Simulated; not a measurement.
## Run report: Cu$_{2}$O, single-point calculation (part 2 of 3)

The same run, continued: Cu$_{2}$O (slab, 18 atoms in the cell); DFT PBEsol, scalar-relativistic, plane waves, PAW, no spin polarisation; cutoff 420 eV, 6×6×1 k-mesh, Gaussian smearing of 0.05 eV. The structure derives from an entry of the Crystallography Open Database.

Geometry of the input (Å; fractional positions):
```
5.9713  0.0000  0.0000
-2.9857  5.1713  0.0000
0.0000  0.0000  21.0944
O  0.3333  0.6667  0.3555
Cu 0.0000  0.0000  0.3844
Cu 0.5000  0.5000  0.3844
Cu -0.0000  0.5000  0.3844
Cu 0.5000  0.0000  0.3844
O  0.6667  0.3333  0.4133
O  0.0000  0.0000  0.4711
Cu 0.6667  0.3333  0.5000
Cu 0.1667  0.8333  0.5000
Cu 0.6667  0.8333  0.5000
Cu 0.1667  0.3333  0.5000
O  0.3333  0.6667  0.5289
O  0.6667  0.3333  0.5867
Cu 0.3333  0.6667  0.6156
Cu 0.8333  0.1667  0.6156
Cu 0.3333  0.1667  0.6156
Cu 0.8333  0.6667  0.6156
O  0.0000  0.0000  0.6445
```

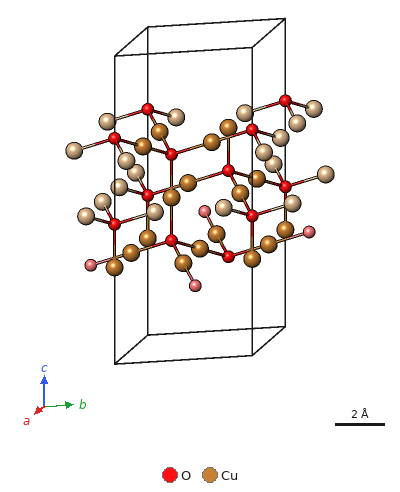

Figure 1. The input geometry (ball-and-stick view of the cell of the calculation, with the vacuum cut short, seen slightly off an axis; neighbours outside the cell are drawn fainter).

## Output, continued
```
SCF iter   1: F=—  HF=-82418.137841 eV  |F-HF|=—  |Δ(HF+E_count)|=         —  Δρ=1.11e-2  dr2=6.35e-1  ethr=1.77e-3  p=0.000 e·Å  D=4.26e-14 V/Å  ΔV_dip=-0.00 eV  dr2_dipole=8.35e-9  V_vac-E_F(+/−)=4.67/4.67 eV  ⟨swp⟩=6.3  Hψ=4322  notcnv=0  defer=61
efield: sawtooth ramp at fractional position 0.9500 (placed from the atoms, in the widest stretch of the axis that holds none; the zero of the levels goes with the place), width 0.1000; the density the first Hamiltonian is built on has a dipole p = 0.000 e·Å; the dipole correction subtracts the counter field D = 4.26e-14 V/Å, which shifts the + side's vacuum level by -0.00 eV against the − side's; the planar-averaged density in the ramp window peaks in size at 6.3e-5 e/Å³
preconditioner: auto → Resta (q_TF=auto, 2.347 Å⁻¹)  ε∞=5.7  [insulator: Δε(μ)=0.660 eV  Ē_g=8.714 eV  σ=0.050 eV  W_gap=1.00  n_scr=134 (ndim 8)  ℏωp=18.9 eV  f_vac=0.618  D(μ)=0.00/eV (n_scr^D=0)  ε∞_Penn≈5.7  vacuum switching on, ρ_ref=5.5e-3 e/Å³]
SCF iter   2: F=—  HF=-82418.100118 eV  |F-HF|=—  |Δ(HF+E_count)|=   3.77e-2  Δρ=1.09e-2  dr2=5.42e-1  ethr=2.40e-4  p=0.000 e·Å  D=4.82e-6 V/Å  ΔV_dip=-0.00 eV  dr2_dipole=3.20e-9  V_vac-E_F(+/−)=4.80/4.80 eV  ⟨swp⟩=2.9  Hψ=1926  notcnv=0  defer=143
SCF iter   3: F=—  HF=-82418.020221 eV  |F-HF|=—  |Δ(HF+E_count)|=   7.99e-2  Δρ=4.18e-3  dr2=1.07e-1  ethr=2.05e-4  p=0.000 e·Å  D=2.67e-6 V/Å  ΔV_dip=-0.00 eV  dr2_dipole=1.90e-9  V_vac-E_F(+/−)=4.70/4.70 eV  ⟨swp⟩=2.3  Hψ=1567  notcnv=0  defer=143
SCF iter   4: F=—  HF=-82418.009174 eV  |F-HF|=—  |Δ(HF+E_count)|=   1.10e-2  Δρ=1.44e-3  dr2=1.30e-2  ethr=4.04e-5  p=-0.000 e·Å  D=-1.61e-7 V/Å  ΔV_dip=0.00 eV  dr2_dipole=1.39e-11  V_vac-E_F(+/−)=4.67/4.67 eV  ⟨swp⟩=2.0  Hψ=1335  notcnv=0  defer=143
SCF iter   5: F=—  HF=-82418.008025 eV  |F-HF|=—  |Δ(HF+E_count)|=   1.15e-3  Δρ=6.24e-4  dr2=4.15e-3  ethr=4.92e-6  p=-0.000 e·Å  D=-1.25e-6 V/Å  ΔV_dip=0.00 eV  dr2_dipole=5.53e-11  V_vac-E_F(+/−)=4.65/4.65 eV  ⟨swp⟩=2.0  Hψ=1391  notcnv=0  defer=143
SCF iter   6: F=—  HF=-82418.007957 eV  |F-HF|=—  |Δ(HF+E_count)|=   6.78e-5  Δρ=3.80e-4  dr2=1.02e-3  ethr=1.57e-6  p=-0.000 e·Å  D=-1.53e-6 V/Å  ΔV_dip=0.00 eV  dr2_dipole=2.75e-10  V_vac-E_F(+/−)=4.61/4.61 eV  ⟨swp⟩=2.0  Hψ=1494  notcnv=0  defer=143
SCF iter   7: F=—  HF=-82418.008191 eV  |F-HF|=—  |Δ(HF+E_count)|=   2.34e-4  Δρ=4.02e-4  dr2=8.87e-4  ethr=3.86e-7  p=-0.000 e·Å  D=-5.20e-7 V/Å  ΔV_dip=0.00 eV  dr2_dipole=2.43e-11  V_vac-E_F(+/−)=4.60/4.60 eV  ⟨swp⟩=2.0  Hψ=1850  notcnv=0  defer=143
SCF iter   8: F=—  HF=-82418.008157 eV  |F-HF|=—  |Δ(HF+E_count)|=   3.43e-5  Δρ=1.04e-4  dr2=1.14e-4  ethr=3.36e-7  p=-0.000 e·Å  D=-3.48e-7 V/Å  ΔV_dip=0.00 eV  dr2_dipole=1.62e-13  V_vac-E_F(+/−)=4.59/4.59 eV  ⟨swp⟩=2.0  Hψ=1467  notcnv=0  defer=143
SCF iter   9: F=—  HF=-82418.008186 eV  |F-HF|=—  |Δ(HF+E_count)|=   2.92e-5  Δρ=7.14e-5  dr2=4.32e-5  ethr=4.30e-8  p=-0.000 e·Å  D=-4.32e-7 V/Å  ΔV_dip=0.00 eV  dr2_dipole=2.60e-13  V_vac-E_F(+/−)=4.59/4.59 eV  ⟨swp⟩=2.0  Hψ=1484  notcnv=0  defer=143
SCF iter  10: F=—  HF=-82418.008668 eV  |F-HF|=—  |Δ(HF+E_count)|=   4.82e-4  Δρ=6.75e-5  dr2=1.93e-5  ethr=1.64e-8  p=0.000 e·Å  D=1.85e-7 V/Å  ΔV_dip=-0.00 eV  dr2_dipole=2.66e-12  V_vac-E_F(+/−)=4.58/4.58 eV  ⟨swp⟩=2.0  Hψ=1729  notcnv=0  defer=143
SCF iter  11: F=—  HF=-82418.008671 eV  |F-HF|=—  |Δ(HF+E_count)|=   2.85e-6  Δρ=8.11e-5  dr2=2.83e-5  ethr=7.32e-9  p=-0.000 e·Å  D=-1.15e-8 V/Å  ΔV_dip=0.00 eV  dr2_dipole=1.25e-10  V_vac-E_F(+/−)=4.58/4.58 eV  ⟨swp⟩=2.0  Hψ=1869  notcnv=0  defer=143
SCF iter  12: F=—  HF=-82418.008666 eV  |F-HF|=—  |Δ(HF+E_count)|=   4.38e-6  Δρ=2.54e-5  dr2=3.13e-6  ethr=7.32e-9  p=-0.000 e·Å  D=-2.51e-7 V/Å  ΔV_dip=0.00 eV  dr2_dipole=1.82e-11  V_vac-E_F(+/−)=4.57/4.57 eV  ⟨swp⟩=2.0  Hψ=1539  notcnv=0  defer=143
SCF iter  13: F=—  HF=-82418.008667 eV  |F-HF|=—  |Δ(HF+E_count)|=   1.49e-7  Δρ=1.09e-5  dr2=6.00e-7  ethr=1.18e-9  p=0.000 e·Å  D=5.89e-7 V/Å  ΔV_dip=-0.00 eV  dr2_dipole=8.25e-10  V_vac-E_F(+/−)=4.57/4.57 eV  ⟨swp⟩=2.0  Hψ=1508  notcnv=0  defer=143
SCF iter  14: F=—  HF=-82418.008667 eV  |F-HF|=—  |Δ(HF+E_count)|=   1.21e-7  Δρ=7.69e-6  dr2=3.12e-7  ethr=2.27e-10  p=-0.000 e·Å  D=-1.04e-6 V/Å  ΔV_dip=0.00 eV  dr2_dipole=1.97e-9  V_vac-E_F(+/−)=4.57/4.57 eV  ⟨swp⟩=2.0  Hψ=1514  notcnv=0  defer=143
SCF iter  15: F=-82418.008667 eV  HF=-82418.008667 eV  |F-HF|=1.19e-9  |Δ(HF+E_count)|=   1.79e-8  Δρ=3.24e-6  dr2=6.15e-8  ethr=3.79e-11  p=0.000 e·Å  D=2.18e-7 V/Å  ΔV_dip=-0.00 eV  dr2_dipole=1.50e-10  V_vac-E_F(+/−)=4.57/4.57 eV  ⟨swp⟩=17.1  Hψ=9132  notcnv=0
SCF 1 converged in 15 iterations: F = -82418.008667 eV  dr2 = 6.15e-8
  greatest PAW one-centre occupation: 1.000 electrons in one spin orbital (limit 2), on the Cu atom at site 13 (counted from 0), in its partial waves of l = 0
WARN: The output density's exchange-correlation potential varies sharply where the density is thin. Do not read a vacuum level from v_tot or v_xc, or from such a field of the output density. On a cell that repeats whose density bears no net charge and no dipole along the vacuum's axis use v_es (v_loc + v_h of the components); under efield.dipole_correction with no amplitude use v_es + v_field, which holds any external_charges[].barrier, or the levels of the report's work_function block, which leave it out; under a non-zero efield.amplitude the vacuum is tilted and has no level; on a cell that repeats and bears such a dipole with no correction it is tilted too, and efield.dipole_correction with no amplitude gives each side of its ramp a level where efield: is served; in a cell that repeats whose density bears a net charge (total_charge, or a fill off its count) it is curved and has none; of a slab under crystal.periodic whose density bears no net charge use v_es, which has a level on each side, short of where the two are joined; of another it falls or rises all the way out and has none; of a slab beside external_charges read slab_vacuum_level instead, which it has where they leave it neutral. The grid or the basis barely resolves most such structure, and the values can differ between equally converged runs; as a rule a tighter scf.convergence.dr2_threshold does not remove it. Where the density itself ripples (under the LDA too) a higher basis.ecutwfc lessens it. The files hold the spikes' plane waves up to the density's cutoff. Files: v_tot_of_output_density and the like, and their columns of v_z.tsv (output.write_potential); v_xc_of_output_density and the like, and their columns of v_comp_z.tsv (output.write_potential_components). Measured: with its Gaussian average of σ = 0.25 Å subtracted twice, the exchange-correlation potential is over 0.1 eV at 6 of the grid points where the equally averaged density (valence and model cores) is under 1e-3 e/Å³, and 0.142 eV at the most among them, at an averaged density of 4.9e-8 e/Å³. See output.write_potential in the manual, Limitations
SCF converged after 15 iterations
Free energy (F): -82418.008667 eV
Harris-Foulkes:  -82418.008667 eV  (|F-HF|=1.19e-9)
Internal energy: -82418.008667 eV  (E = F + TS)
E sigma→0 (E₀):  -82418.008667 eV
Fermi energy:    0.989309 eV
Dipole field:    D = -0.000009 V/Å  (p = -0.000032 e·Å, saw-weighted, corrected)
Work function:   Φ+ = 4.5739 eV   Φ− = 4.5738 eV
Levels:          The Fermi level and band energies are counted from a zero that moves with the ramp; work functions are not
--- Per-component energies (eV) ---
  E_band       = -8143.775406
  E_kinetic    = 4625.946184
  E_local      = -378619.559907  (includes V_loc(G=0)·N_el)
  E_nonlocal   = 5058.877566
  E_hartree    = 184195.547203
  E_xc         = -1476.497329
  E_vxc        = -1907.174256  (∫ρ·V_xc dr)
  E_paw        = -20478.140141  (= ΣΔE_a)
  E_vpaw       = -5692.918144  (= ΣTr[D̂ρ^β])
  E_aug_tail   = 0.017063  (compensation charges beyond the density's cutoff)
  E_efield     = 0.000000  (sawtooth field / dipole correction)
  E_vefield    = 0.000000  (∫n·V_field dr)
  E_ewald      = 124273.114540
  E_core_change = 2.686154  (= ΣΔE_core)
  E_smearing   = -0.000000  (= −TS)
  E_closure    = 0.000000  (closes the sum)
  Σ components = -82418.008667   (vs F -82418.008667, Δ=0.00e0)
--- Forces (eV/Å), atoms counted from 1 ---
  atom   1  O      0.00000000    -0.00000000    -0.07868814
  atom   2  Cu    -0.00000000     0.00000000    -0.41230031
  atom   3  Cu    -0.64276945     0.37110311     0.11147174
  atom   4  Cu     0.64276945     0.37110311     0.11147174
  atom   5  Cu     0.00000000    -0.74220622     0.11147174
  atom   6  O     -0.00000000     0.00000000    -0.51324057
  atom   7  O      0.00000000    -0.00000000     0.48282816
  atom   8  Cu    -0.00000000     0.00000000    -0.00000677
  atom   9  Cu    -0.00000219     0.00000126     0.00000148
  atom  10  Cu     0.00000219     0.00000126     0.00000148
  atom  11  Cu     0.00000000    -0.00000253     0.00000148
  atom  12  O     -0.00000000     0.00000000    -0.48273048
  atom  13  O      0.00000000    -0.00000000     0.51323062
  atom  14  Cu     0.00000000    -0.00000000     0.41215049
  atom  15  Cu     0.64276129    -0.37109840    -0.11146977
  atom  16  Cu    -0.64276129    -0.37109840    -0.11146977
  atom  17  Cu    -0.00000000     0.74219680    -0.11146977
  atom  18  O      0.00000000     0.00000000     0.07869713
  max |Σ_I F_I| component: 4.95e-5 eV/Å
--- Stress (GPa, compression-positive) ---
       -2.186959       0.000000      -0.000000
        0.000000      -2.186959       0.000000
       -0.000000      -0.000000       0.528609
  P = ⅓ Tr σ = -1.2818 GPa (-12.818 kbar)
--- Band table (eV; the first three rows and the last of 7) ---
  k-point 0: bands = ["-111.0597", "-111.0596", "-111.0589", "-111.0589", "-111.0588", "-111.0588", "-110.9901", "-110.9127", "-110.9120", "-110.9120", "-110.5836", "-110.5834", "-68.8359", "-68.8356", "-68.8229", "-68.8229", "-68.8228", "-68.8228", "-68.6959", "-68.6266", "-68.6137", "-68.6137", "-68.5540", "-68.5540", "-68.5539", "-68.5539", "-68.5501", "-68.5500", "-68.4569", "-68.4569", "-68.4124", "-68.4121", "-68.4107", "-68.4107", "-68.4104", "-68.4104", "-68.3910", "-68.3910", "-68.3877", "-68.3653", "-68.3636", "-68.3636", "-68.1891", "-68.1889", "-68.1239", "-68.1239", "-68.1237", "-68.1237", "-19.3632", "-19.2113", "-19.1509", "-18.7489", "-17.5967", "-17.5897", "-6.5949", "-6.5949", "-6.4588", "-6.3515", "-6.3515", "-6.3256", "-6.3256", "-6.1161", "-5.4932", "-5.3291", "-4.7866", "-4.7866", "-4.0738", "-4.0738", "-4.0458", "-3.8486", "-3.8486", "-3.2739", "-3.2408", "-2.8764", "-2.5299", "-2.3312", "-2.3312", "-2.1687", "-2.1687", "-2.1154", "-2.1154", "-1.9349", "-1.9349", "-1.7794", "-1.6456", "-1.6456", "-1.5494", "-1.5494", "-1.5203", "-1.4796", "-1.4796", "-1.4179", "-1.4179", "-1.3935", "-1.2878", "-1.2878", "-1.2171", "-1.2171", "-1.1970", "-1.1606", "-1.1376", "-1.1376", "-1.0785", "-1.0785", "-1.0629", "-1.0467", "-0.9949", "-0.9352", "-0.9352", "-0.9232", "-0.8778", "-0.8778", "-0.8685", "-0.8685", "-0.8367", "-0.8367", "-0.8031", "-0.7782", "-0.7782", "-0.7480", "-0.7480", "-0.5487", "-0.1567", "0.0808", "0.0808", "0.1144", "0.1480", "0.1480", "0.2340", "0.5358", "0.5358", "0.7170", "1.2616", "1.4809", "2.6433", "2.6433", "2.8656", "3.4736", "3.4736", "3.5203", "3.5866", "3.5866", "4.9723", "5.1311", "5.5921", "5.9560", "5.9560", "6.1503", "6.5751", "6.6491", "6.6491", "6.8124", "7.2058", "7.4063", "7.4063", "8.3527", "8.3527", "8.5999", "8.7278"]
  k-point 1: bands = ["-111.0596", "-111.0595", "-111.0590", "-111.0589", "-111.0589", "-111.0588", "-110.9901", "-110.9127", "-110.9120", "-110.9120", "-110.5836", "-110.5834", "-68.8351", "-68.8349", "-68.8237", "-68.8236", "-68.8229", "-68.8228", "-68.6959", "-68.6259", "-68.6145", "-68.6137", "-68.5540", "-68.5539", "-68.5537", "-68.5536", "-68.5503", "-68.5502", "-68.4569", "-68.4568", "-68.4123", "-68.4120", "-68.4108", "-68.4106", "-68.4105", "-68.4104", "-68.3911", "-68.3908", "-68.3879", "-68.3652",
      "-68.3637", "-68.3636", "-68.1891", "-68.1889", "-68.1239", "-68.1239", "-68.1238", "-68.1237", "-19.3409", "-19.1970", "-19.1409", "-18.7815", "-17.6086", "-17.6032", "-6.6174", "-6.5484", "-6.4827", "-6.3655", "-6.3242", "-6.2221", "-6.1761", "-6.0815", "-5.4996", "-5.3255", "-4.8972", "-4.8274", "-4.2472", "-4.1928", "-4.1413", "-3.9661", "-3.7718", "-3.3232", "-3.2478", "-2.7918", "-2.4667", "-2.3424", "-2.2979", "-2.1068", "-2.1024", "-2.0833",
      "-2.0493", "-1.8729", "-1.8598", "-1.7717", "-1.6552", "-1.6434", "-1.5403", "-1.5228", "-1.4917", "-1.4694", "-1.4652", "-1.4535", "-1.3968", "-1.3751", "-1.3078", "-1.2841", "-1.2147", "-1.2088", "-1.1882", "-1.1564", "-1.1363", "-1.1328", "-1.0938", "-1.0822", "-1.0411", "-1.0236", "-1.0214", "-0.9677", "-0.9442", "-0.9207", "-0.9032", "-0.8900", "-0.8872", "-0.8603", "-0.8422", "-0.8387", "-0.8247", "-0.7931", "-0.7807", "-0.7777",
      "-0.7029", "-0.4584", "-0.2764", "-0.1944", "-0.0937", "0.0647", "0.1533", "0.1560", "0.2171", "0.4899", "0.5145", "0.6103", "1.3163", "1.5230", "2.7645", "2.9439", "2.9517", "3.1041", "3.4625", "3.5459", "3.8850", "3.9315", "5.1206", "5.3873", "5.5829", "5.7708", "5.8636", "6.3096", "6.5774", "6.6585", "6.7112", "6.9563", "7.2141", "7.4301", "7.6324", "8.0502", "8.3521", "8.7562", "8.9082"]
```

Timing: the PBEsol single point behind this (18 atoms in its input) needed 79 s (wall time) on 2 threads of Intel Xeon Platinum 8259CL (Skylake/Cascade Lake), with a peak memory of 1.6 GiB. Launch command: `dft run input.yaml --threads 2 --pin off --max-ram 5120MiB --backend cpu --events-out ev --progress --plain --runs-dir out`. The host was shared, and the program was a development build.
